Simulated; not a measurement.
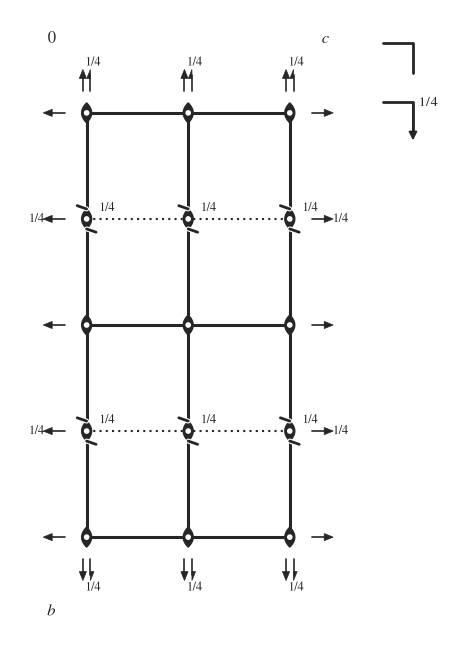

Symmetry elements of a space group, projected down a, computed from the operations of a computed or model structure of composition AlSbO4.

Graphical symbols as in the International Tables (origin upper left, heights as fractions; handed screw axes are marked by their printed symbols).

Question: Which space group is it?

Answer: Cmmm (No. 65); C-centred orthorhombic, point group mmm, 16 general positions a cell.

Question: List the elements shown.

Answer: 2₁ axes along a at (1/4, 0), (1/4, 1/2), (3/4, 0), (3/4, 1/2); 2 axes along a at (0, 0), (0, 1/2), (1/2, 0), (1/2, 1/2); inversion centres at (0, 0), (0, 1/2), (1/4, 0; a height 1/4), (1/4, 1/2; a height 1/4), (1/2, 0), (1/2, 1/2), (3/4, 0; a height 1/4), (3/4, 1/2; a height 1/4); mirror planes normal to b, at y = 0, 1/2; a glide planes normal to b, at y = 1/4, 3/4; mirror planes normal to c, at z = 0, 1/2; a mirror plane normal to a at height 0; a b glide plane normal to a at height 1/4; 2 axes along b at height 0; 2 axes along c at heights 0, 1/4; 2₁ axes along b at height 1/4. Heights repeat every half period; positions are (b, c) fractions, modulo 1.

The PBE fixed-volume relaxation behind this (6 atoms in its input) took 34 s (wall time) on one thread of Arm Neoverse V2. Command: `dft run input.yaml --threads 1 --pin off --max-ram 2560MiB --backend cpu --events-out ev --progress --plain --runs-dir out`. The host was shared with other jobs. The program was a development build.
